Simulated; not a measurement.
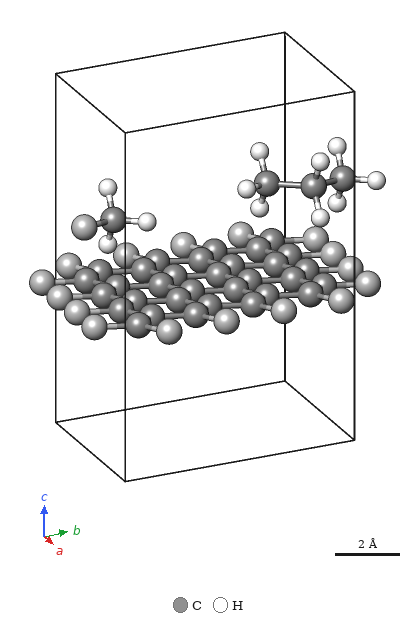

Figure 1. The structure as given in the input (ball-and-stick view of the cell of the calculation, with the vacuum cut short, seen slightly off an axis; neighbours outside the cell are drawn fainter). An atom can appear more than once, as a periodic image.

Geometry relaxation, with input and output: C₃₅H₈ (part 1 of 4)

System: C₃₅H₈ (slab, 43 atoms in the cell).
Method: DFT PBE+D3(BJ), scalar-relativistic, plane waves, PAW, no spin polarisation.

The structure derives from an entry of the Crystallography Open Database. The input holds or restrains some coordinates. It belongs to a series of runs on one base structure; here: 1 propane a cell, flat, over a hollow C-C site.

## The input
```yaml
crystal:
  lattice:
    - [9.8601980332, 0.0, 0.0]
    - [-4.9300990166, 8.5391819831, 0.0]
    - [0.0, 0.0, 19.8138100064]
  atoms:
    - { symbol: C, position: [0.4166666667, 0.3333333333, 0.4037587924] }
    - { symbol: C, position: [0.4166666667, 0.5833333333, 0.4037587924] }
    - { symbol: C, position: [0.4166666667, 0.8333333333, 0.4037587924] }
    - { symbol: C, position: [0.4166666667, 0.0833333333, 0.4037587924] }
    - { symbol: C, position: [0.6666666667, 0.3333333333, 0.4037587924] }
    - { symbol: C, position: [0.6666666667, 0.5833333333, 0.4037587924] }
    - { symbol: C, position: [0.6666666667, 0.8333333333, 0.4037587924] }
    - { symbol: C, position: [0.6666666667, 0.0833333333, 0.4037587924] }
    - { symbol: C, position: [0.9166666667, 0.3333333333, 0.4037587924] }
    - { symbol: C, position: [0.9166666667, 0.5833333333, 0.4037587924] }
    - { symbol: C, position: [0.9166666667, 0.8333333333, 0.4037587924] }
    - { symbol: C, position: [0.9166666667, 0.0833333333, 0.4037587924] }
    - { symbol: C, position: [0.1666666667, 0.3333333333, 0.4037587924] }
    - { symbol: C, position: [0.1666666667, 0.5833333333, 0.4037587924] }
    - { symbol: C, position: [0.1666666667, 0.8333333333, 0.4037587924] }
    - { symbol: C, position: [0.1666666667, 0.0833333333, 0.4037587924] }
    - { symbol: C, position: [0.3333333333, 0.1666666667, 0.4038400491] }
    - { symbol: C, position: [0.3333333333, 0.4166666667, 0.4038400491] }
    - { symbol: C, position: [0.3333333333, 0.6666666667, 0.4038400491] }
    - { symbol: C, position: [0.3333333333, 0.9166666667, 0.4038400491] }
    - { symbol: C, position: [0.5833333333, 0.1666666667, 0.4038400491] }
    - { symbol: C, position: [0.5833333333, 0.4166666667, 0.4038400491] }
    - { symbol: C, position: [0.5833333333, 0.6666666667, 0.4038400491] }
    - { symbol: C, position: [0.5833333333, 0.9166666667, 0.4038400491] }
    - { symbol: C, position: [0.8333333333, 0.1666666667, 0.4038400491] }
    - { symbol: C, position: [0.8333333333, 0.4166666667, 0.4038400491] }
    - { symbol: C, position: [0.8333333333, 0.6666666667, 0.4038400491] }
    - { symbol: C, position: [0.8333333333, 0.9166666667, 0.4038400491] }
    - { symbol: C, position: [0.0833333333, 0.1666666667, 0.4038400491] }
    - { symbol: C, position: [0.0833333333, 0.4166666667, 0.4038400491] }
    - { symbol: C, position: [0.0833333333, 0.6666666667, 0.4038400491] }
    - { symbol: C, position: [0.0833333333, 0.9166666667, 0.4038400491] }
    - { symbol: C, position: [0.8172290104, 0.0042961092, 0.5701937185] }
    - { symbol: C, position: [0.8487695616, -0.132221017, 0.5701937185] }
    - { symbol: C, position: [0.696393992, -0.28919294, 0.5701937185] }
    - { symbol: H, position: [0.9301624884, 0.1165824113, 0.5701937185] }
    - { symbol: H, position: [0.75, 0.0, 0.5244629883] }
    - { symbol: H, position: [0.75, 0.0, 0.6159244487] }
    - { symbol: H, position: [0.9182200576, -0.1245000561, 0.6156922874] }
    - { symbol: H, position: [0.9182200576, -0.1245000561, 0.5247001966] }
    - { symbol: H, position: [0.7232742307, -0.3859308828, 0.5701937185] }
    - { symbol: H, position: [0.6264239371, -0.3001500418, 0.6159244487] }
    - { symbol: H, position: [0.6264239371, -0.3001500418, 0.5244629883] }
basis:
  ecutwfc: 420
kpoints:
  mp_grid: { grid: [2, 2, 1] }
hamiltonian:
  xc: pbe
  dispersion: d3bj
scf:
  occupations: { method: gaussian, width: 0.05 }
output:
  forces: true
  eigenvalues: true
  write_density: true
  write_potential: true
  elf: true
  volumetric_format: npy
relax:
  adjacent_minimum: "off"
  f_tol: 0.04
  max_steps: 100
  constraints: [{ sites: [0] }]
efield:
  axis: 3
  dipole_correction: true
  ramp_width: 0.04
```

Launched with:
```bash
dft run input.yaml --threads 4 --pin off --max-ram 10240MiB --backend cpu --events-out ev --progress --plain --runs-dir out
```

## Output
```
Engine: dft, x86_64-unknown-linux-gnu
Pseudopotentials: kind: paw
Pseudopotential: C, paw, valence charge 4, recommended cutoff 420 eV (normal), C.paw
Pseudopotential: H, paw, valence charge 1, recommended cutoff 420 eV (normal), H.paw
Functional definition: PBE
  parameter kappa = 0.804
  parameter beta = 0.06672455060314922
  exchange = pbe_x(kappa = kappa, mu = beta*pi^2/3)
  correlation = pbe_c(beta = beta)
Crystal: 43 atoms, lattice volume = 1668.284 Å³
Basis set: ecut = 420 eV, 32671 PW (Γ), exchange–correlation on 144×144×270 points (8 copies of the dense FFT grid, shifted against one another)
Bands: 117, of which v1, the nominal top of the filled ones, is band 74 counted from 1 (73 counted from 0)
Symmetry: 1 space group operations
Space group: P1 (ITA 1), of the structure as read, at distance tolerance 1.2e-4 Å
k-points: 4
Non-local potential: C, projectors of the file, l = 0: 2, l = 1: 2, l = 2: 1
Non-local potential: H, projectors of the file, l = 0: 2, l = 1: 1
PAW form: soft (Blöchl's): semilocal exchange-correlation on the pseudo side does not see the compensation charge
PAW one-centre angular grid: C, 110 points (default); XC on 64 Gauss nodes
PAW one-centre angular grid: H, 110 points (default); XC on 64 Gauss nodes
Initial density: superposition of atomic densities (neutral atoms: chi_scale 0, normalization atom), corrected by the library's trained network
Initial wavefunctions: pseudopotential atomic-orbital guess
Functional: x = pbe(κ = 0.804, μ = 0.2195149727645171), c = pbe(β = 0.06672455060314922)
SCF iter   1: F=—  HF=-8915.394107 eV  |F-HF|=—  |Δ(HF+E_count)|=         —  Δρ=2.01e-3  dr2=1.01e-1  ethr=1.77e-3  p=0.096 e·Å  D=1.04e-2 V/Å  ΔV_dip=-0.21 eV  dr2_dipole=4.03e-3  V_vac-E_F(+/−)=4.22/4.42 eV  ⟨swp⟩=9.2  Hψ=2713  notcnv=0  defer=117
efield: sawtooth ramp at fractional position 0.9898 (placed from the atoms, in the widest stretch of the axis that holds none; the zero of the levels goes with the place), width 0.0400; the density the first Hamiltonian is built on has a dipole p = 0.096 e·Å; the dipole correction subtracts the counter field D = 1.04e-2 V/Å, which shifts the + side's vacuum level by -0.21 eV against the − side's; the planar-averaged density in the ramp window peaks in size at 3.5e-5 e/Å³
preconditioner: auto → Resta (q_TF=auto, 1.822 Å⁻¹)  ε∞=1.6  [insulator: Δε(μ)=1.948 eV  Ē_g=14.198 eV  σ=0.050 eV  W_gap=1.00  n_scr=172 (ndim 8)  ℏωp=11.1 eV  f_vac=0.740  D(μ)=0.00/eV (n_scr^D=0)  ε∞_Penn≈1.6  vacuum switching on, ρ_ref=1.5e-2 e/Å³]
SCF iter   2: F=—  HF=-8915.387556 eV  |F-HF|=—  |Δ(HF+E_count)|=   6.55e-3  Δρ=1.10e-3  dr2=1.84e-2  ethr=6.80e-5  p=-0.004 e·Å  D=-4.28e-4 V/Å  ΔV_dip=0.01 eV  dr2_dipole=7.12e-5  V_vac-E_F(+/−)=4.34/4.33 eV  ⟨swp⟩=2.0  Hψ=791  notcnv=0  defer=145
SCF iter   3: F=—  HF=-8915.390510 eV  |F-HF|=—  |Δ(HF+E_count)|=   2.95e-3  Δρ=4.31e-4  dr2=4.83e-3  ethr=1.24e-5  p=-0.019 e·Å  D=-2.09e-3 V/Å  ΔV_dip=0.04 eV  dr2_dipole=2.05e-5  V_vac-E_F(+/−)=4.34/4.30 eV  ⟨swp⟩=2.0  Hψ=514  notcnv=0  defer=145
SCF iter   4: F=—  HF=-8915.392821 eV  |F-HF|=—  |Δ(HF+E_count)|=   2.31e-3  Δρ=1.86e-4  dr2=1.70e-3  ethr=3.27e-6  p=-0.027 e·Å  D=-2.91e-3 V/Å  ΔV_dip=0.06 eV  dr2_dipole=2.99e-6  V_vac-E_F(+/−)=4.34/4.29 eV  ⟨swp⟩=2.5  Hψ=659  notcnv=0  defer=145
SCF iter   5: F=-8915.392941 eV  HF=-8915.392837 eV  |F-HF|=1.04e-4  |Δ(HF+E_count)|=   1.62e-5  Δρ=5.88e-5  dr2=3.70e-5  ethr=1.15e-6  p=-0.029 e·Å  D=-3.18e-3 V/Å  ΔV_dip=0.06 eV  dr2_dipole=1.02e-7  V_vac-E_F(+/−)=4.35/4.29 eV  ⟨swp⟩=2.0  Hψ=503  notcnv=0  defer=145
SCF iter   6: F=—  HF=-8915.392949 eV  |F-HF|=—  |Δ(HF+E_count)|=   1.12e-4  Δρ=1.52e-5  dr2=5.01e-6  ethr=2.50e-8  p=-0.028 e·Å  D=-3.07e-3 V/Å  ΔV_dip=0.06 eV  dr2_dipole=1.22e-10  V_vac-E_F(+/−)=4.35/4.29 eV  ⟨swp⟩=36.8  Hψ=6293  notcnv=0
SCF iter   7: F=-8915.392952 eV  HF=-8915.392952 eV  |F-HF|=2.48e-7  |Δ(HF+E_count)|=   3.46e-6  Δρ=5.13e-6  dr2=5.45e-7  ethr=3.38e-9  p=-0.028 e·Å  D=-3.06e-3 V/Å  ΔV_dip=0.06 eV  dr2_dipole=5.41e-10  V_vac-E_F(+/−)=4.35/4.29 eV  ⟨swp⟩=18.8  Hψ=4198  notcnv=0
SCF 1 converged in 7 iterations: F = -8915.392952 eV  dr2 = 5.45e-7
  greatest PAW one-centre occupation: 0.673 electrons in one spin orbital (limit 2), on the C atom at site 10 (counted from 0), in its partial waves of l = 0
relax step   1: F+E_penalty+E_count = -8915.39295172 eV  Δ(F+E_penalty+E_count) = +0.000e0 eV  max|allowed force component| = 5.450e-1 eV/Å  Δτ_max = 0.0000 Å  (7 SCF iters, dr2 threshold 4.00e-5 eV, accepted)
Initial density: handed on by an earlier stage of this run
Initial wavefunctions: those handed on with the density
iter 1 solved again at ethr=1.01e-3 eV; its pass at ethr=3.10e-3 eV (dr2=1.49e0 eV) is discarded
SCF iter   1: F=—  HF=-8915.867295 eV  |F-HF|=—  |Δ(HF+E_count)|=         —  Δρ=1.18e-2  dr2=1.49e0  ethr=1.01e-3  p=-0.028 e·Å  D=-3.05e-3 V/Å  ΔV_dip=0.06 eV  dr2_dipole=3.22e-3  V_vac-E_F(+/−)=4.34/4.28 eV  ⟨swp⟩=1.0  Hψ=1933  notcnv=0  defer=134
efield: sawtooth ramp at fractional position 0.9898 (handed on by an earlier solve), width 0.0400; the density the first Hamiltonian is built on has a dipole p = -0.028 e·Å; the dipole correction subtracts the counter field D = -3.05e-3 V/Å, which shifts the + side's vacuum level by +0.06 eV against the − side's; the planar-averaged density in the ramp window peaks in size at 9.6e-8 e/Å³
preconditioner: auto → Resta (q_TF=auto, 1.822 Å⁻¹)  ε∞=1.6  [insulator: Δε(μ)=1.960 eV  Ē_g=14.059 eV  σ=0.050 eV  W_gap=1.00  n_scr=172 (ndim 8)  ℏωp=11.1 eV  f_vac=0.737  D(μ)=0.00/eV (n_scr^D=0)  ε∞_Penn≈1.6  vacuum switching on, ρ_ref=1.4e-2 e/Å³]
SCF iter   2: F=—  HF=-8915.511867 eV  |F-HF|=—  |Δ(HF+E_count)|=   3.55e-1  Δρ=4.71e-3  dr2=1.49e-1  ethr=1.01e-3  p=0.021 e·Å  D=2.32e-3 V/Å  ΔV_dip=-0.05 eV  dr2_dipole=2.45e-3  V_vac-E_F(+/−)=4.40/4.45 eV  ⟨swp⟩=2.0  Hψ=546  notcnv=0  defer=134
SCF iter   3: F=—  HF=-8915.504015 eV  |F-HF|=—  |Δ(HF+E_count)|=   7.85e-3  Δρ=1.67e-3  dr2=1.98e-2  ethr=1.01e-4  p=-0.064 e·Å  D=-6.96e-3 V/Å  ΔV_dip=0.14 eV  dr2_dipole=4.92e-4  V_vac-E_F(+/−)=4.44/4.30 eV  ⟨swp⟩=2.0  Hψ=555  notcnv=0  defer=143
SCF iter   4: F=—  HF=-8915.504666 eV  |F-HF|=—  |Δ(HF+E_count)|=   6.51e-4  Δρ=3.37e-4  dr2=3.42e-3  ethr=1.34e-5  p=-0.015 e·Å  D=-1.63e-3 V/Å  ΔV_dip=0.03 eV  dr2_dipole=3.30e-5  V_vac-E_F(+/−)=4.33/4.30 eV  ⟨swp⟩=2.0  Hψ=579  notcnv=0  defer=144
SCF iter   5: F=—  HF=-8915.504170 eV  |F-HF|=—  |Δ(HF+E_count)|=   4.97e-4  Δρ=1.27e-4  dr2=6.90e-4  ethr=2.31e-6  p=-0.020 e·Å  D=-2.12e-3 V/Å  ΔV_dip=0.04 eV  dr2_dipole=7.85e-7  V_vac-E_F(+/−)=4.33/4.29 eV  ⟨swp⟩=2.0  Hψ=662  notcnv=0  defer=145
SCF iter   6: F=—  HF=-8915.504056 eV  |F-HF|=—  |Δ(HF+E_count)|=   1.14e-4  Δρ=4.13e-5  dr2=1.78e-5  ethr=4.66e-7  p=-0.020 e·Å  D=-2.15e-3 V/Å  ΔV_dip=0.04 eV  dr2_dipole=2.59e-7  V_vac-E_F(+/−)=4.33/4.28 eV  ⟨swp⟩=2.0  Hψ=526  notcnv=0  defer=145
SCF iter   7: F=-8915.504066 eV  HF=-8915.504066 eV  |F-HF|=2.09e-7  |Δ(HF+E_count)|=   1.04e-5  Δρ=6.96e-6  dr2=5.14e-7  ethr=1.21e-8  p=-0.018 e·Å  D=-1.98e-3 V/Å  ΔV_dip=0.04 eV  dr2_dipole=6.30e-9  V_vac-E_F(+/−)=4.32/4.28 eV  ⟨swp⟩=24.2  Hψ=4941  notcnv=0
SCF 2 converged in 7 iterations: F = -8915.504066 eV  dr2 = 5.14e-7
  greatest PAW one-centre occupation: 0.672 electrons in one spin orbital (limit 2), on the C atom at site 5 (counted from 0), in its partial waves of l = 0
relax step   2: F+E_penalty+E_count = -8915.50406621 eV  Δ(F+E_penalty+E_count) = -1.111e-1 eV  max|allowed force component| = 1.387e-1 eV/Å  Δτ_max = 0.1941 Å  (7 SCF iters, dr2 threshold 1.86e-5 eV, accepted)
SCF iter   1: F=—  HF=-8915.529177 eV  |F-HF|=—  |Δ(HF+E_count)|=         —  Δρ=2.98e-3  dr2=7.98e-2  ethr=7.30e-4  p=-0.018 e·Å  D=-1.98e-3 V/Å  ΔV_dip=0.04 eV  dr2_dipole=6.22e-4  V_vac-E_F(+/−)=4.32/4.28 eV  ⟨swp⟩=2.0  Hψ=852  notcnv=0  defer=144
efield: sawtooth ramp at fractional position 0.9898 (handed on by an earlier solve), width 0.0400; the density the first Hamiltonian is built on has a dipole p = -0.018 e·Å; the dipole correction subtracts the counter field D = -1.98e-3 V/Å, which shifts the + side's vacuum level by +0.04 eV against the − side's; the planar-averaged density in the ramp window peaks in size at 5.5e-7 e/Å³
preconditioner: auto → Resta (q_TF=auto, 1.822 Å⁻¹)  ε∞=1.6  [insulator: Δε(μ)=1.963 eV  Ē_g=14.073 eV  σ=0.050 eV  W_gap=1.00  n_scr=172 (ndim 8)  ℏωp=11.1 eV  f_vac=0.739  D(μ)=0.00/eV (n_scr^D=0)  ε∞_Penn≈1.6  vacuum switching on, ρ_ref=1.4e-2 e/Å³]
SCF iter   2: F=—  HF=-8915.511263 eV  |F-HF|=—  |Δ(HF+E_count)|=   1.79e-2  Δρ=1.25e-3  dr2=9.66e-3  ethr=5.39e-5  p=-0.060 e·Å  D=-6.51e-3 V/Å  ΔV_dip=0.13 eV  dr2_dipole=1.11e-4  V_vac-E_F(+/−)=4.40/4.27 eV  ⟨swp⟩=2.0  Hψ=649  notcnv=0  defer=145
SCF iter   3: F=—  HF=-8915.511016 eV  |F-HF|=—  |Δ(HF+E_count)|=   2.47e-4  Δρ=3.20e-4  dr2=1.21e-3  ethr=6.52e-6  p=-0.026 e·Å  D=-2.85e-3 V/Å  ΔV_dip=0.06 eV  dr2_dipole=2.18e-9  V_vac-E_F(+/−)=4.34/4.29 eV  ⟨swp⟩=2.0  Hψ=575  notcnv=0  defer=145
SCF iter   4: F=—  HF=-8915.511088 eV  |F-HF|=—  |Δ(HF+E_count)|=   7.21e-5  Δρ=1.24e-4  dr2=7.60e-4  ethr=8.20e-7  p=-0.020 e·Å  D=-2.20e-3 V/Å  ΔV_dip=0.04 eV  dr2_dipole=3.48e-6  V_vac-E_F(+/−)=4.33/4.28 eV  ⟨swp⟩=2.0  Hψ=526  notcnv=0  defer=145
SCF iter   5: F=—  HF=-8915.510938 eV  |F-HF|=—  |Δ(HF+E_count)|=   1.51e-4  Δρ=1.96e-5  dr2=7.31e-6  ethr=5.13e-7  p=-0.017 e·Å  D=-1.87e-3 V/Å  ΔV_dip=0.04 eV  dr2_dipole=2.09e-7  V_vac-E_F(+/−)=4.32/4.28 eV  ⟨swp⟩=2.0  Hψ=515  notcnv=0  defer=145
SCF iter   6: F=—  HF=-8915.510778 eV  |F-HF|=—  |Δ(HF+E_count)|=   1.60e-4  Δρ=7.09e-6  dr2=6.84e-7  ethr=4.94e-9  p=-0.016 e·Å  D=-1.75e-3 V/Å  ΔV_dip=0.03 eV  dr2_dipole=4.61e-9  V_vac-E_F(+/−)=4.32/4.28 eV  ⟨swp⟩=2.0  Hψ=576  notcnv=0  defer=145
SCF iter   7: F=-8915.510779 eV  HF=-8915.510779 eV  |F-HF|=8.27e-9  |Δ(HF+E_count)|=   3.51e-7  Δρ=1.33e-6  dr2=2.64e-8  ethr=6.76e-11  p=-0.016 e·Å  D=-1.76e-3 V/Å  ΔV_dip=0.03 eV  dr2_dipole=3.15e-10  V_vac-E_F(+/−)=4.32/4.28 eV  ⟨swp⟩=21.0  Hψ=4385  notcnv=0
SCF 3 converged in 7 iterations: F = -8915.510779 eV  dr2 = 2.64e-8
relax step   3: F+E_penalty+E_count = -8915.51077865 eV  Δ(F+E_penalty+E_count) = -6.712e-3 eV  max|allowed force component| = 7.690e-2 eV/Å  Δτ_max = 0.0548 Å  (7 SCF iters, accepted)
SCF iter   1: F=—  HF=-8915.588671 eV  |F-HF|=—  |Δ(HF+E_count)|=         —  Δρ=5.54e-3  dr2=2.86e-1  ethr=1.78e-3  p=-0.016 e·Å  D=-1.76e-3 V/Å  ΔV_dip=0.03 eV  dr2_dipole=4.11e-3  V_vac-E_F(+/−)=4.32/4.28 eV  ⟨swp⟩=3.0  Hψ=1061  notcnv=0  defer=103
efield: sawtooth ramp at fractional position 0.9898 (handed on by an earlier solve), width 0.0400; the density the first Hamiltonian is built on has a dipole p = -0.016 e·Å; the dipole correction subtracts the counter field D = -1.76e-3 V/Å, which shifts the + side's vacuum level by +0.03 eV against the − side's; the planar-averaged density in the ramp window peaks in size at 8.7e-7 e/Å³
preconditioner: auto → Resta (q_TF=auto, 1.822 Å⁻¹)  ε∞=1.6  [insulator: Δε(μ)=1.964 eV  Ē_g=14.057 eV  σ=0.050 eV  W_gap=1.00  n_scr=172 (ndim 8)  ℏωp=11.1 eV  f_vac=0.738  D(μ)=0.00/eV (n_scr^D=0)  ε∞_Penn≈1.6  vacuum switching on, ρ_ref=1.4e-2 e/Å³]
SCF iter   2: F=—  HF=-8915.519103 eV  |F-HF|=—  |Δ(HF+E_count)|=   6.96e-2  Δρ=2.31e-3  dr2=3.39e-2  ethr=1.93e-4  p=-0.117 e·Å  D=-1.27e-2 V/Å  ΔV_dip=0.25 eV  dr2_dipole=9.19e-4  V_vac-E_F(+/−)=4.49/4.23 eV  ⟨swp⟩=2.0  Hψ=693  notcnv=0  defer=145
SCF iter   3: F=—  HF=-8915.517052 eV  |F-HF|=—  |Δ(HF+E_count)|=   2.05e-3  Δρ=6.45e-4  dr2=4.40e-3  ethr=2.29e-5  p=-0.033 e·Å  D=-3.61e-3 V/Å  ΔV_dip=0.07 eV  dr2_dipole=4.37e-6  V_vac-E_F(+/−)=4.36/4.29 eV  ⟨swp⟩=2.0  Hψ=576  notcnv=0  defer=145
SCF iter   4: F=—  HF=-8915.516918 eV  |F-HF|=—  |Δ(HF+E_count)|=   1.35e-4  Δρ=1.95e-4  dr2=1.43e-3  ethr=2.98e-6  p=-0.023 e·Å  D=-2.46e-3 V/Å  ΔV_dip=0.05 eV  dr2_dipole=1.64e-5  V_vac-E_F(+/−)=4.33/4.28 eV  ⟨swp⟩=2.0  Hψ=526  notcnv=0  defer=145
SCF iter   5: F=—  HF=-8915.516690 eV  |F-HF|=—  |Δ(HF+E_count)|=   2.28e-4  Δρ=5.83e-5  dr2=1.08e-4  ethr=9.63e-7  p=-0.016 e·Å  D=-1.76e-3 V/Å  ΔV_dip=0.03 eV  dr2_dipole=1.27e-6  V_vac-E_F(+/−)=4.32/4.28 eV  ⟨swp⟩=2.0  Hψ=515  notcnv=0  defer=145
SCF iter   6: F=—  HF=-8915.516682 eV  |F-HF|=—  |Δ(HF+E_count)|=   8.39e-6  Δρ=1.68e-5  dr2=3.72e-6  ethr=7.30e-8  p=-0.014 e·Å  D=-1.47e-3 V/Å  ΔV_dip=0.03 eV  dr2_dipole=1.86e-9  V_vac-E_F(+/−)=4.31/4.28 eV  ⟨swp⟩=2.0  Hψ=539  notcnv=0  defer=145
SCF iter   7: F=—  HF=-8915.516404 eV  |F-HF|=—  |Δ(HF+E_count)|=   2.78e-4  Δρ=2.93e-6  dr2=1.19e-7  ethr=2.52e-9  p=-0.013 e·Å  D=-1.46e-3 V/Å  ΔV_dip=0.03 eV  dr2_dipole=6.02e-10  V_vac-E_F(+/−)=4.31/4.28 eV  ⟨swp⟩=2.0  Hψ=576  notcnv=0  defer=145
SCF iter   8: F=-8915.516404 eV  HF=-8915.516404 eV  |F-HF|=5.98e-9  |Δ(HF+E_count)|=   4.81e-8  Δρ=1.04e-6  dr2=1.94e-8  ethr=6.76e-11  p=-0.013 e·Å  D=-1.46e-3 V/Å  ΔV_dip=0.03 eV  dr2_dipole=1.32e-11  V_vac-E_F(+/−)=4.31/4.28 eV  ⟨swp⟩=21.5  Hψ=4150  notcnv=0
SCF 4 converged in 8 iterations: F = -8915.516404 eV  dr2 = 1.94e-8
  greatest PAW one-centre occupation: 0.672 electrons in one spin orbital (limit 2), on the C atom at site 27 (counted from 0), in its partial waves of l = 0
relax step   4: F+E_penalty+E_count = -8915.51640438 eV  Δ(F+E_penalty+E_count) = -5.626e-3 eV  max|allowed force component| = 4.557e-2 eV/Å  Δτ_max = 0.0976 Å  (8 SCF iters, accepted)
```

Run time: the PBE+D3(BJ) relaxation behind this (43 atoms in its input) took 43 s of wall time on 4 threads of Intel Xeon 6975P-C (Granite Rapids), with a peak memory of 3.9 GiB. The host was shared, and the program was a development build.
